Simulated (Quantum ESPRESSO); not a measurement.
**Electronic-structure run of BN (part 2 of 3)**

BN (F-43m, 2 atoms in the cell); Kohn-Sham DFT of a periodic cell, rev-vdW-DF2, PseudoDojo 0.4.1 SR PBE standard, no spin polarisation (Quantum ESPRESSO 7.5); cutoff 1142.88 eV, 13×13×13 k-mesh, fermi-dirac of 0.05 eV. The structure derives from a Materials Project entry.

Geometry of the input (Å; fractional positions):
```
0.0000  1.8130  1.8130
1.8130  0.0000  1.8130
1.8130  1.8130  0.0000
N  0.2500  0.2500  0.2500
B  0.0000  0.0000  0.0000
```

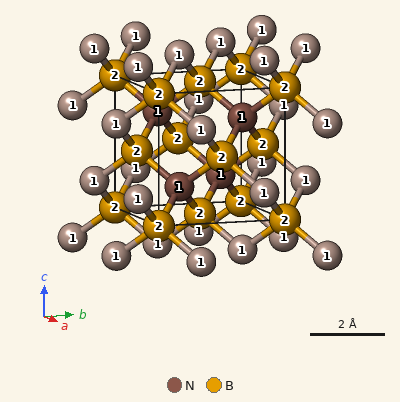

The structure as given in the input (ball-and-stick view of the cell 4 times as large as that of the calculation, set on its symmetry axes, seen slightly off an axis; neighbours outside the cell are drawn fainter; atoms are numbered from 1 in the order of the input). An atom can appear more than once, as a periodic image.

The program's output, continued
```
     iteration #  8     ecut=    84.00 Ry     beta= 0.50
     Davidson diagonalization with overlap
     ethr =  9.39E-11,  avg # of iterations =  1.2

     End of self-consistent calculation

          k = 0.0000 0.0000 0.0000 (  1037 PWs)   bands (ev):

    -9.1247  10.9755  10.9755  10.9755  19.8370  19.8370  19.8370  21.2121
    35.5131

          k = 0.0544 0.0544-0.0544 (  1028 PWs)   bands (ev):

    -8.9816  10.1985  10.8224  10.8224  20.0014  20.0690  20.0690  21.7047
    35.3614

          k = 0.1088 0.1088-0.1088 (  1025 PWs)   bands (ev):

    -8.5570   8.3546  10.4387  10.4387  20.2656  20.6299  20.6299  22.8970
    34.9164

          k = 0.1632 0.1632-0.1632 (  1041 PWs)   bands (ev):

    -7.8670   6.1204   9.9737   9.9737  20.5338  21.2202  21.2202  24.1638
    34.3975

          k = 0.2176 0.2176-0.2176 (  1056 PWs)   bands (ev):

    -6.9517   3.8817   9.5492   9.5492  20.7837  21.5923  21.5923  25.1559
    34.0937

          k = 0.2720 0.2720-0.2720 (  1038 PWs)   bands (ev):

    -5.9177   1.9046   9.2373   9.2373  20.9740  21.7167  21.7167  25.7943
    34.0906

          k = 0.3264 0.3264-0.3264 (  1044 PWs)   bands (ev):

    -5.0812   0.5809   9.0742   9.0742  21.0747  21.7234  21.7234  26.1009
    34.2355

          k = 0.1088-0.0000 0.0000 (  1014 PWs)   bands (ev):

    -8.9340  10.4690  10.5097  10.5097  19.5298  20.4593  20.4593  21.7655
    34.1769

          k = 0.1632 0.0544-0.0544 (  1033 PWs)   bands (ev):

    -8.6034   8.9757  10.0207  10.4160  19.5516  20.9581  21.1492  22.6157
    32.6013

          k = 0.2176 0.1088-0.1088 (  1037 PWs)   bands (ev):

    -8.0016   6.8879   9.5159  10.0616  19.9521  21.3293  21.8399  23.7337
    31.8686

          k = 0.2720 0.1632-0.1632 (  1042 PWs)   bands (ev):

    -7.1589   4.6705   9.1075   9.5848  20.3993  21.6275  22.2705  24.6836
    32.0807

          k = 0.3264 0.2176-0.2176 (  1047 PWs)   bands (ev):

    -6.1519   2.6095   8.8561   9.1179  20.7301  21.7682  22.3700  25.4975
    32.8019

          k = 0.3807 0.2720-0.2720 (  1044 PWs)   bands (ev):

    -5.2010   1.0280   8.7454   8.7864  20.9686  21.7809  22.2576  26.1065
    33.3889

          k =-0.2720-0.3807 0.3807 (  1050 PWs)   bands (ev):

    -4.8649   0.5316   8.5174   8.8997  21.1869  21.7372  22.0799  26.3108
    33.6582

          k =-0.2176-0.3264 0.3264 (  1041 PWs)   bands (ev):

    -5.4861   1.4729   8.4631   9.1793  21.3375  21.7228  21.8907  26.0277
    33.6939

          k =-0.1632-0.2720 0.2720 (  1045 PWs)   bands (ev):

    -6.4977   3.2626   8.5957   9.5906  21.2227  21.6307  21.8355  25.3556
    33.6042

          k =-0.1088-0.2176 0.2176 (  1044 PWs)   bands (ev):

    -7.4638   5.3988   8.9121  10.0745  20.9388  21.1978  21.7745  24.4678
    33.5077

          k =-0.0544-0.1632 0.1632 (  1029 PWs)   bands (ev):

    -8.2313   7.5816   9.3933  10.5334  20.5590  20.6225  21.3636  23.4443
    33.7608

          k = 0.0000-0.1088 0.1088 (  1029 PWs)   bands (ev):

    -8.7447   9.3818  10.0600  10.8269  20.1474  20.1512  20.7610  22.3710
    34.5945

          k = 0.2176-0.0000 0.0000 (  1022 PWs)   bands (ev):

    -8.3689   9.1845   9.4469   9.4469  18.8941  21.9811  21.9811  22.6959
    30.7289

          k = 0.2720 0.0544-0.0544 (  1033 PWs)   bands (ev):

    -7.8620   7.5290   8.8878   9.2735  18.8294  22.5272  22.8301  23.2942
    29.9507

          k = 0.3264 0.1088-0.1088 (  1038 PWs)   bands (ev):

    -7.1066   5.4987   8.4556   8.8590  19.1849  22.8925  23.4211  23.7728
    30.3096

          k = 0.3807 0.1632-0.1632 (  1050 PWs)   bands (ev):

    -6.1607   3.4874   8.2102   8.2948  19.5877  23.0816  23.6219  24.4863
    31.1575

          k = 0.4351 0.2176-0.2176 (  1045 PWs)   bands (ev):

    -5.1809   1.7915   7.7445   8.1759  19.9086  23.0600  23.5009  25.5877
    31.7553

          k =-0.2176-0.4351 0.4351 (  1053 PWs)   bands (ev):

    -4.5907   0.9066   7.3140   8.3513  20.2527  22.9620  23.2096  26.4382
    32.0194

          k =-0.1632-0.3807 0.3807 (  1050 PWs)   bands (ev):

    -4.9128   1.3790   7.0686   8.7137  20.7039  22.7922  22.8391  26.3994
    32.4928

          k =-0.1088-0.3264 0.3264 (  1053 PWs)   bands (ev):

    -5.8299   2.8694   7.0530   9.2156  21.2236  22.3757  22.5201  25.6026
    33.0779

          k =-0.0544-0.2720 0.2720 (  1043 PWs)   bands (ev):

    -6.8121   4.7506   7.3222   9.7768  21.5937  21.7671  22.1093  24.6712
    32.5838

          k = 0.0000-0.2176 0.2176 (  1041 PWs)   bands (ev):

    -7.6390   6.4902   8.0561  10.2711  21.0914  21.2576  21.7833  24.0102
    32.5841

          k = 0.3264 0.0000-0.0000 (  1030 PWs)   bands (ev):

    -7.4536   7.4862   8.2740   8.2740  18.0534  22.7307  23.8860  23.8860
    29.1826

          k = 0.3807 0.0544-0.0544 (  1032 PWs)   bands (ev):

    -6.7961   6.0385   7.7953   7.8717  17.9204  22.5149  24.5856  24.7160
    29.5767

          k = 0.4351 0.1088-0.1088 (  1044 PWs)   bands (ev):

    -5.9373   4.3112   7.2518   7.5173  18.2427  22.8507  24.8420  25.1272
    30.4623

          k = 0.4895 0.1632-0.1632 (  1046 PWs)   bands (ev):

    -4.9954   2.7120   6.5234   7.4683  18.6581  23.8240  25.0101  25.1096
    30.9452

          k =-0.1632-0.4895 0.4895 (  1051 PWs)   bands (ev):

    -4.2765   1.6486   5.8884   7.6503  19.1006  24.4552  24.7838  25.8240
    30.6569

          k =-0.1088-0.4351 0.4351 (  1056 PWs)   bands (ev):

    -4.2895   1.6700   5.4723   8.0422  19.6587  24.2548  24.3831  26.5882
    30.5705

          k =-0.0544-0.3807 0.3807 (  1048 PWs)   bands (ev):

    -5.0197   2.7061   5.3924   8.5950  20.3577  23.5425  24.0346  25.9398
    31.7152

          k = 0.0000-0.3264 0.3264 (  1047 PWs)   bands (ev):

    -5.9590   3.9490   5.9290   9.2208  21.1046  22.6581  23.2349  25.0777
    32.8748

          k = 0.4351-0.0000 0.0000 (  1030 PWs)   bands (ev):

    -6.2448   5.6012   7.2623   7.2623  17.0649  21.6797  25.8381  25.8381
    29.7165

          k = 0.4895 0.0544-0.0544 (  1041 PWs)   bands (ev):

    -5.4960   4.4682   6.6613   6.9313  16.9477  21.4749  26.4612  26.5376
    30.4077

          k = 0.5439 0.1088-0.1088 (  1046 PWs)   bands (ev):

    -4.6508   3.3265   5.7033   6.8374  17.3751  22.0985  26.6592  26.7138
    30.8676

          k =-0.1088-0.5439 0.5439 (  1052 PWs)   bands (ev):

    -3.9405   2.5052   4.7145   6.9881  17.9671  23.4964  26.4205  26.7043
    30.4015

          k =-0.0544-0.4895 0.4895 (  1046 PWs)   bands (ev):

    -3.7521   2.3506   4.0309   7.3673  18.6409  24.9997  25.7498  26.8064
    29.3755

          k = 0.0000-0.4351 0.4351 (  1059 PWs)   bands (ev):

    -4.2225   2.6342   4.1472   7.9310  19.4432  24.7564  25.2248  26.4888
    29.8528

          k = 0.5439-0.0000 0.0000 (  1042 PWs)   bands (ev):

    -4.8828   3.7383   6.5396   6.5396  16.1367  20.7586  27.5487  27.5487
    30.7701

          k = 0.5983 0.0544-0.0544 (  1047 PWs)   bands (ev):

    -4.2012   2.9527   5.9189   6.3856  16.1945  20.8184  27.9690  27.9836
    31.1405

          k =-0.0544-0.5983 0.5983 (  1044 PWs)   bands (ev):

    -3.6521   2.5823   4.7731   6.4832  16.8676  21.7295  27.7619  28.0047
    30.8136

          k = 0.0000-0.5439 0.5439 (  1047 PWs)   bands (ev):

    -3.4841   2.8310   3.5898   6.8227  17.7183  23.3790  26.9872  27.6865
    29.8055

          k = 0.6527 0.0000-0.0000 (  1042 PWs)   bands (ev):

    -3.7736   2.3571   6.1660   6.1660  15.5800  20.3176  28.6165  28.6165
    31.4686

          k =-0.0000-0.6527 0.6527 (  1047 PWs)   bands (ev):

    -3.5590   2.2181   5.6762   6.1996  15.9152  20.6107  28.5406  28.6188
    31.3724

          k = 0.2176 0.1088-0.0000 (  1026 PWs)   bands (ev):

    -8.1842   7.9547   9.0281  10.2091  19.5495  21.5851  21.8732  23.2775
    31.3152

          k = 0.2720 0.1632-0.0544 (  1045 PWs)   bands (ev):

    -7.5044   6.1346   8.3181   9.8418  19.9822  21.9790  22.5344  23.9671
    31.0602

          k = 0.3264 0.2176-0.1088 (  1040 PWs)   bands (ev):

    -6.6061   4.0768   7.9248   9.3342  20.4819  22.0529  22.9647  24.7443
    31.5945

          k = 0.3807 0.2720-0.1632 (  1042 PWs)   bands (ev):

    -5.5989   2.2060   7.7418   8.8452  20.8257  21.8629  23.2008  25.6763
    32.2570

          k =-0.2720-0.3807 0.4895 (  1044 PWs)   bands (ev):

    -4.7953   0.9490   7.7070   8.5225  21.0020  21.6693  23.2936  26.3836
    32.4750

          k = 0.3264 0.1088-0.0000 (  1042 PWs)   bands (ev):

    -7.2783   6.4925   7.8828   8.9612  18.7519  23.0296  23.3736  23.8265
    29.7714

          k = 0.3807 0.1632-0.0544 (  1044 PWs)   bands (ev):

    -6.4671   4.8486   7.2275   8.5105  19.1433  23.2800  23.4832  24.6099
    30.3848

          k = 0.4351 0.2176-0.1088 (  1046 PWs)   bands (ev):

    -5.5116   3.0929   6.8780   8.0051  19.5898  23.0778  24.3008  25.1080
    31.0003

          k =-0.2176-0.4351 0.5439 (  1056 PWs)   bands (ev):

    -4.6345   1.7055   6.6012   7.7426  19.9504  22.8129  24.8806  25.8910
    30.9892

          k =-0.1632-0.3807 0.4895 (  1054 PWs)   bands (ev):

    -4.3375   1.2786   6.3260   7.8694  20.3363  22.4951  24.8473  26.6048
    30.8103

          k =-0.1088-0.3264 0.4351 (  1048 PWs)   bands (ev):

    -4.9007   2.1035   6.1834   8.2847  20.8053  22.1141  24.5769  26.0859
    31.3022

          k =-0.0544-0.2720 0.3807 (  1043 PWs)   bands (ev):

    -5.8446   3.6238   6.3164   8.8546  21.0773  21.8385  24.0910  25.0483
    31.4379

          k = 0.0000-0.2176 0.3264 (  1042 PWs)   bands (ev):

    -6.7651   5.1424   6.9663   9.4342  20.5403  22.0943  23.3799  24.2606
    31.0814

          k = 0.4351 0.1088 0.0000 (  1042 PWs)   bands (ev):

    -6.0876   5.0613   6.8914   7.5459  17.8113  22.2248  24.9719  25.8245
    30.1031

          k = 0.4895 0.1632-0.0544 (  1045 PWs)   bands (ev):

    -5.2223   3.7870   6.2048   7.0797  18.2348  22.5937  24.9633  26.5323
    30.6540

          k =-0.1632-0.4895 0.5983 (  1051 PWs)   bands (ev):

    -4.3688   2.5923   5.5215   6.9098  18.7714  23.6120  24.8865  26.7795
    30.5051

          k =-0.1088-0.4351 0.5439 (  1046 PWs)   bands (ev):

    -3.8995   1.9869   4.9272   7.1101  19.3201  23.9875  25.5335  26.8332
    29.6348

          k =-0.0544-0.3807 0.4895 (  1051 PWs)   bands (ev):

    -4.1765   2.3352   4.6435   7.5741  19.9592  23.4669  25.6369  26.8102
    29.6249

          k = 0.0000-0.3264 0.4351 (  1048 PWs)   bands (ev):

    -4.9638   3.1191   5.0217   8.2015  20.6903  22.5634  25.0217  25.8655
    30.8634

          k = 0.5439 0.1088 0.0000 (  1046 PWs)   bands (ev):

    -4.7597   3.6260   6.1801   6.4106  16.9365  21.3782  26.6565  27.5625
    30.8240

          k =-0.1088-0.5439 0.6527 (  1051 PWs)   bands (ev):

    -4.0251   2.9414   5.1863   6.2416  17.5444  22.0745  26.4931  27.9437
    30.7491

          k =-0.0544-0.4895 0.5983 (  1051 PWs)   bands (ev):

    -3.5647   2.7336   4.0381   6.4532  18.3057  23.5173  26.0841  27.7159
    29.9166

          k = 0.0000-0.4351 0.5439 (  1046 PWs)   bands (ev):

    -3.6390   2.8338   3.5408   6.9220  19.0975  24.5886  25.7264  27.3361
    28.9442

          k =-0.0544-0.5983 0.7071 (  1044 PWs)   bands (ev):

    -3.7003   2.4833   5.7913   5.8472  16.4172  20.9703  27.9106  28.5285
    31.1794

          k = 0.0000-0.5439 0.6527 (  1044 PWs)   bands (ev):

    -3.4615   2.5325   4.7409   6.0062  17.2919  21.9074  27.3396  28.2998
    30.6960

          k = 0.4351 0.2176-0.0000 (  1046 PWs)   bands (ev):

    -5.6364   4.0427   6.0179   7.9694  19.6914  22.8739  23.8767  25.7821
    30.6354

          k =-0.2176-0.4351 0.6527 (  1049 PWs)   bands (ev):

    -4.7351   2.9118   5.4571   7.3471  20.2492  22.6415  24.6266  26.5996
    30.3992

          k =-0.1632-0.3807 0.5983 (  1051 PWs)   bands (ev):

    -4.0551   2.0002   5.3314   6.9251  20.4770  22.5651  25.6252  27.0391
    29.5181

          k =-0.1632-0.4895 0.7071 (  1047 PWs)   bands (ev):

    -4.4249   3.2552   5.3384   6.3508  18.9035  22.8763  24.7670  27.5824
    30.4185

          k =-0.1088-0.4351 0.6527 (  1048 PWs)   bands (ev):

    -3.7636   2.7785   4.6644   5.9106  19.6561  23.6305  24.7565  27.6621
    29.7544

          k =-0.0544-0.3807 0.5983 (  1051 PWs)   bands (ev):

    -3.5763   2.6748   4.1799   6.0594  20.2292  23.5291  25.7259  26.9583
    29.2483

          k = 0.0000-0.3264 0.5439 (  1052 PWs)   bands (ev):

    -3.9916   2.8449   4.3750   6.6089  20.5733  22.8764  25.1956  27.4940
    29.2842

          k =-0.0544-0.4895 0.7071 (  1047 PWs)   bands (ev):

    -3.5261   2.8180   4.9980   5.2060  18.4475  22.6806  26.0583  28.0177
    30.4320

          k = 0.0000-0.4351 0.6527 (  1051 PWs)   bands (ev):

    -3.3587   3.1040   3.9332   5.4126  19.4458  23.9224  25.3188  27.1574
    30.0415

          k =-0.0544-0.3807 0.7071 (  1054 PWs)   bands (ev):

    -3.3737   3.2206   4.0976   4.9947  20.4572  23.9675  25.0730  26.4676
    29.9533

     the Fermi energy is    13.1942 ev

!    total energy              =     -26.85768205 Ry
     estimated scf accuracy    <          1.1E-10 Ry
     smearing contrib. (-TS)   =       0.00000000 Ry
     internal energy E=F+TS    =     -26.85768205 Ry

     The total energy is F=E-TS. E is the sum of the following terms:
     one-electron contribution =       4.58245596 Ry
     hartree contribution      =       3.60382264 Ry
     xc contribution           =      -8.78309785 Ry
     ewald contribution        =     -26.26086280 Ry

     convergence has been achieved in   8 iterations

     Forces acting on atoms (cartesian axes, Ry/au):

     atom    1 type  1   force =     0.00000000    0.00000000    0.00000000
     atom    2 type  2   force =     0.00000000    0.00000000    0.00000000

     Total force =     0.000000     Total SCF correction =     0.000000

     Computing stress (Cartesian axis) and pressure

          total   stress  (Ry/bohr**3)                   (kbar)     P=      -10.39
  -0.00007061   0.00000000  -0.00000000          -10.39        0.00       -0.00
   0.00000000  -0.00007061   0.00000000            0.00      -10.39        0.00
  -0.00000000   0.00000000  -0.00007061           -0.00        0.00      -10.39

=------------------------------------------------------------------------------=
   JOB DONE.
=------------------------------------------------------------------------------=
```

File pp_density.out
```
This program is part of the open-source Quantum ESPRESSO suite
     for quantum simulation of materials; please cite
         "P. Giannozzi et al., J. Phys.:Condens. Matter 21 395502 (2009);
         "P. Giannozzi et al., J. Phys.:Condens. Matter 29 465901 (2017);
         "P. Giannozzi et al., J. Chem. Phys. 152 154105 (2020);
          URL
     in publications or presentations arising from this work. More details at

     ./tmp/pwscf.save/

     IMPORTANT: XC functional enforced from input :
     Exchange-correlation= VDW-DF2-B86R
                           (   1   4  26   0   2   0   0)
     Any further DFT definition will be discarded
     Please, verify this is what you really want

     G-vector sticks info
     --------------------
     sticks:   dense  smooth     PW     G-vecs:    dense   smooth      PW
     Sum         547     547    163                 8363     8363    1459

     Using Slab Decomposition

     %%%%%%%%%%%%%%%%%%%%%%%%%%%%%%%%%%%%%%%%%%%%%%%%%%%%%%%%%%%%%%%%%%%%%%%%
     %                                                                      %
     % You are using vdW-DF, which was implemented by the Thonhauser group. %
     % Please cite the following two papers that made this development      %
     % possible and the two reviews that describe the various versions:     %
     %                                                                      %
     %   T. Thonhauser et al., PRL 115, 136402 (2015).                      %
     %   T. Thonhauser et al., PRB 76, 125112 (2007).                       %
     %   K. Berland et al., Rep. Prog. Phys. 78, 066501 (2015).             %
     %   D.C. Langreth et al., J. Phys.: Condens. Matter 21, 084203 (2009). %
     %                                                                      %
     % If you are calculating stress with vdW-DF, please also cite:         %
     %                                                                      %
     %   R. Sabatini et al., J. Phys.: Condens. Matter 24, 424209 (2012).   %
     %                                                                      %
     %%%%%%%%%%%%%%%%%%%%%%%%%%%%%%%%%%%%%%%%%%%%%%%%%%%%%%%%%%%%%%%%%%%%%%%%
```

The rev-vdW-DF2 band structure behind this (2 atoms in its input) needed 4.8 min of wall time on one thread of Intel Xeon 6985P-C (Granite Rapids). The host was shared, so the time is rough.
